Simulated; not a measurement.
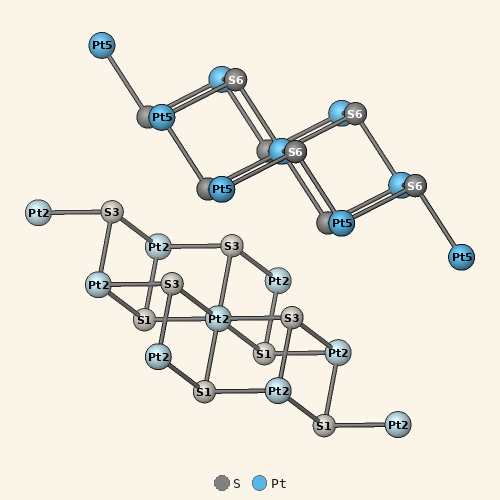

Four computed energy maps of cells of PtS₂. The picture above is the structure of the first map (first grid point; the lower layer is drawn fainter).

Map 1

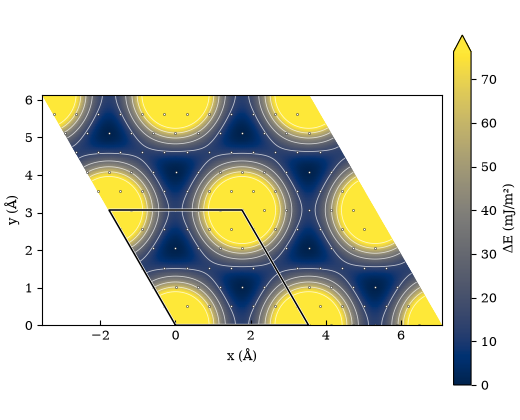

A bilayer of two PtS₂ sheets (1T type), the upper one turned by 180 degrees about the normal (6 atoms in the cell). 
- The upper layer of a bilayer is slid over the lower one; relaxed at each slide: nothing; the origin of the map has S4 above S3; the distance between the facing planes is held at 3.24 Å.
- Places are given modulo a cell vector. The map is drawn in real space over the plane of the slide.
- The grid has 6 × 6 points; 7 points were computed and 29 follow by symmetry.
- Energies: mJ/m², counted from the lowest grid point.
- At a held distance the lowest stacking need not be the one that binds best once the distance relaxes.
- Level of theory: DFT PBE+D3(BJ), scalar-relativistic, plane waves, PAW. Settings: cutoff 420 eV, k-mesh 9×9×1, gaussian smearing 0.05 eV, no spin polarisation.

In the figure: a smooth colour map with a few white contour lines, dots at the grid points, the outline of one cell of the 2 × 2 shown, one colour for all values above the top of the scale. Between grid points the surface is interpolated.

Map 2

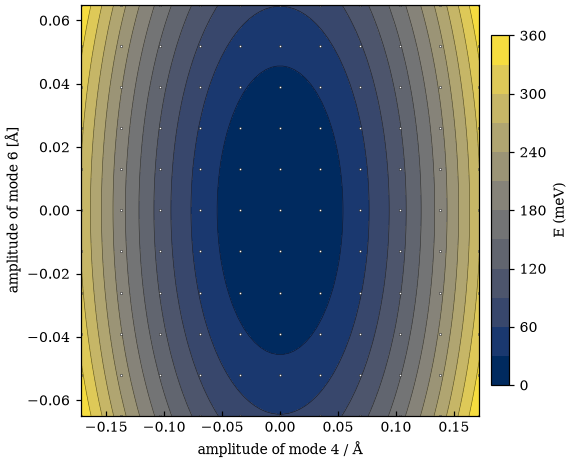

PtS2 (P-3m1, No. 164; 3 atoms in the cell). The energy is mapped over two normal modes frozen in (zone-centre modes of the 3-atom cell of this scan). Coordinates scanned: (1) amplitude of mode 4 (293 cm⁻¹), largest displacement; (2) amplitude of mode 6 (303 cm⁻¹), largest displacement. Nothing is relaxed (the cell and all other modes fixed). The grid has 11 × 11 points; 36 points were computed and 85 follow by symmetry. Points are written as (first, second). Energies: meV per cell, counted from the lowest grid point. 27 points of the grid have a gap on the k-mesh. The calculation used an electronic-structure code, DFT PBE+D3(BJ), scalar-relativistic, plane waves, PAW. Settings: cutoff 420 eV, k-mesh 12×12×8 in the order of the run's cell vectors, gaussian smearing 0.03 eV, no spin polarisation.

The picture shows filled contours, dots at the grid points. Between grid points the surface is interpolated.

Map 3

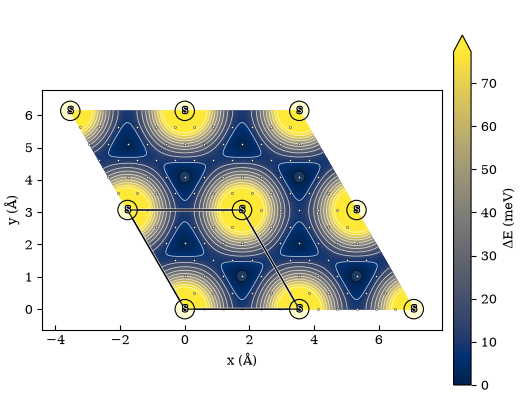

CO on a two-dimensional sheet of PtS₂ (1T type) (3 atoms of substrate and one adsorbate in a 1 × 1 cell). CO (O end down) is moved over the surface cell at a fixed height above a rigid substrate; the origin of the map has the adsorbate above S3; the height is held at 2.90 Å. Places are given modulo a cell vector. The map is drawn in real space over the plane of the surface. Grid: 6 × 6 points; 10 points were computed and 26 follow by symmetry. All energies are given in meV relative to the lowest grid point. With one adsorbate in each 1 × 1 cell, its nearest image is 3.5 Å away, so neighbouring adsorbates interact. At a fixed height the lowest place need not be the adsorption site. The calculation used an electronic-structure code, DFT PBE+D3(BJ), scalar-relativistic, plane waves, PAW. Settings: cutoff 420 eV, k-mesh 9×9×1, gaussian smearing 0.05 eV, no spin polarisation.

In the figure: a smooth colour map with a few white contour lines, dots at the grid points, labelled circles for the atoms of the top layer and small ones for the second layer, the outline of one cell of the 2 × 2 shown, one colour for all values above the top of the scale. Between grid points the surface is interpolated.

Map 4

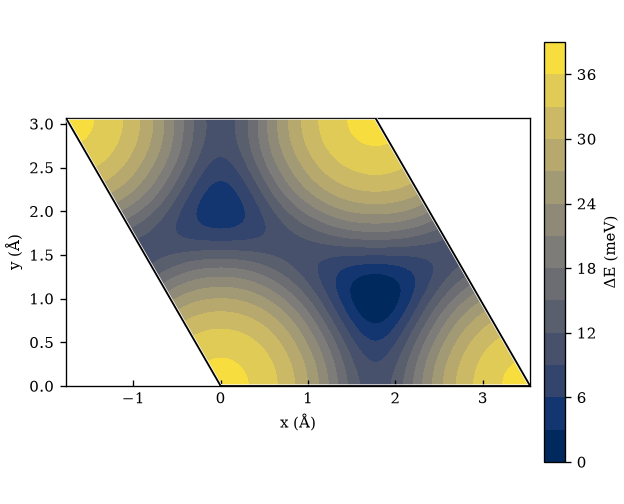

N₂ on a two-dimensional sheet of PtS₂ (1T type) (3 atoms of substrate and one adsorbate in a 1 × 1 cell). N2 is moved over the surface cell; relaxed at each place: the height of the adsorbate's atoms and the top layer of the substrate; the origin of the map has the adsorbate above S3. Places are given modulo a cell vector. The map is drawn in real space over the plane of the surface. The grid has 6 × 6 points; 10 points were computed and 26 follow by symmetry. Energies: meV, counted from the lowest grid point. With one adsorbate in each 1 × 1 cell, its nearest image is 3.5 Å away, so neighbouring adsorbates interact. This map comes from DFT PBE+D3(BJ), scalar-relativistic, plane waves, PAW. Settings: cutoff 420 eV, k-mesh 9×9×1, gaussian smearing 0.05 eV, no spin polarisation.

The picture shows filled contours, the outline of one cell of the plane. Between grid points the surface is interpolated.

Summarise the maps one by one.

Answer. Map 1: The lowest grid point is at (2/6, 4/6) of the cell vectors; the map holds 2 wells of about this depth. The highest grid point, (0/6, 0/6) of the cell vectors, lies 161 mJ/m² above the lowest. On the interpolated surface the easiest way out of the lowest well to a well of about the same depth near (4/6, 2/6) of the cell vectors passes a barrier of about 13 mJ/m². Facing atoms of the upper layer at the lowest point: S above S of a deeper plane, the Pt behind them above S; at the highest: S above S, the Pt behind them above Pt.
Map 2: The lowest grid point is at (0.000 Å, 0.000 Å). No other kind of well shows on this grid. The highest grid point, (−0.172 Å, −0.065 Å), lies 360 meV above the lowest.
Map 3: The lowest grid point is at a threefold hollow over a second-layer Pt atom, (4/6, 2/6) of the cell vectors. There is a further well near a threefold hollow over a third-layer S atom, (2/6, 4/6) of the cell vectors (1.4 meV above the lowest at that grid point). The highest grid point, the top site over a surface S atom, (0/6, 0/6) of the cell vectors, lies 121 meV above the lowest. On the interpolated surface the easiest way out of the lowest well to the well at a threefold hollow over a third-layer S atom, (2/6, 4/6) of the cell vectors passes a barrier of about 9.9 meV.
Map 4: The lowest grid point is at a threefold hollow over a second-layer Pt atom, (4/6, 2/6) of the cell vectors. A higher local minimum lies near a threefold hollow over a third-layer S atom, (2/6, 4/6) of the cell vectors (3.9 meV above the lowest at that grid point). The highest grid point, the top site over a surface S atom, (0/6, 0/6) of the cell vectors, lies 37.0 meV above the lowest. On the interpolated surface the easiest way out of the lowest well to the well at a threefold hollow over a third-layer S atom, (2/6, 4/6) of the cell vectors passes a barrier of about 11 meV.

PAW datasets: the set soft_1.

Run times: 4 timed runs behind this (inputs of 3 to 6 atoms) needed 2.1 to 22 min of wall time each, on one thread of various AMD EPYC, Arm Neoverse and Intel Xeon processors. Launch command of the longest: `dft run input.yaml --threads 1 --pin off --max-ram 3072MiB --backend cpu --events-out ev --progress --plain --runs-dir out`. The hosts were shared, and the program was a development build.
